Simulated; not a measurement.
System: ZrS, space group Fm-3m (No. 225).

Starting cell:
```yaml
crystal:
  lattice:
    - [5.16615, 0.00000, 0.00000]
    - [0.00000, -5.16615, 0.00000]
    - [0.00000, 0.00000, -5.16615]
  atoms:
    - { symbol: Zr, position: [0.00000, 0.00000, 0.00000] }
    - { symbol: Zr, position: [0.50000, 0.50000, 0.00000] }
    - { symbol: Zr, position: [0.50000, 0.00000, 0.50000] }
    - { symbol: Zr, position: [0.00000, 0.50000, 0.50000] }
    - { symbol: S, position: [0.50000, 0.00000, 0.00000] }
    - { symbol: S, position: [0.00000, 0.50000, 0.00000] }
    - { symbol: S, position: [0.00000, 0.00000, 0.50000] }
    - { symbol: S, position: [0.50000, 0.50000, 0.50000] }
```

Method: one atom of a crystal moved along a line, all else fixed, by plane-wave density functional theory with PAW datasets, free energies less that of the undisturbed cell; scalar-relativistic. Level: PBEsol, no spin polarisation.

| setting | value |
| --- | --- |
| wave cutoff | 420 eV |
| k mesh | 12×12×12 |
| occupations | Gaussian |
| smearing width | 0.15 eV |
| k shift | (0, 0, 0) (mesh steps) |
| start | relaxed |
| moved atom | 1 |
| direction | (−0.7071, 0.7071, 0) (Cartesian unit vector) |

The points at displacement −0.0667, 0.0333 and 0.1 follow from computed ones by symmetry.

What does the calculation give for the energy change and force along the direction (sum over moved atoms) against displacement? The displacement takes the values −0.1000, −0.0667, −0.0333, 0.0000, 0.0333, 0.0667, 0.0833, 0.1000 Å.

The energy rises on both sides of the starting structure, which is therefore a minimum along this path. The energy change is 0.0205 eV/cell at displacement −0.1000 Å and 0.0205 eV/cell at 0.1000 Å; the lowest computed point is at displacement 0.0000 Å (0.0000 eV/cell), in a single well. The force along the direction (sum over moved atoms) falls from 0.4227 eV/Å at displacement −0.1000 Å to −0.4227 eV/Å at 0.1000 Å, and changes sign near 0.000 Å. The harmonic force constant k (E = k x²/2 near the start) is 3.95 eV/Å².

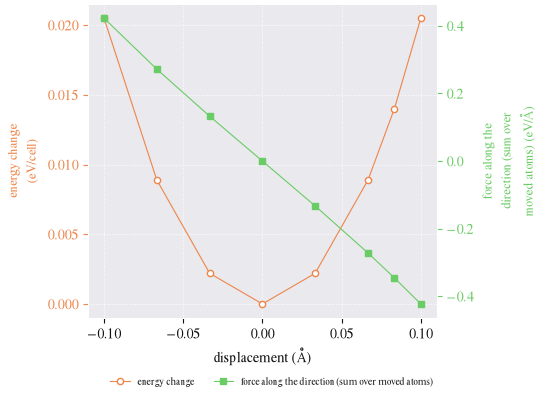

Time and hardware: 5 of the runs behind this (PBEsol single point; inputs of 8 atoms) needed 15 to 70 s of wall time each (median 68 s), on one thread of Intel Xeon 6975P-C (Granite Rapids). Launch command: `dft run input.yaml --threads 1 --pin off --max-ram 2560MiB --backend cpu --events-out ev --progress --plain --runs-dir out`. The hosts were shared, so the times are rough. The program was a development build.
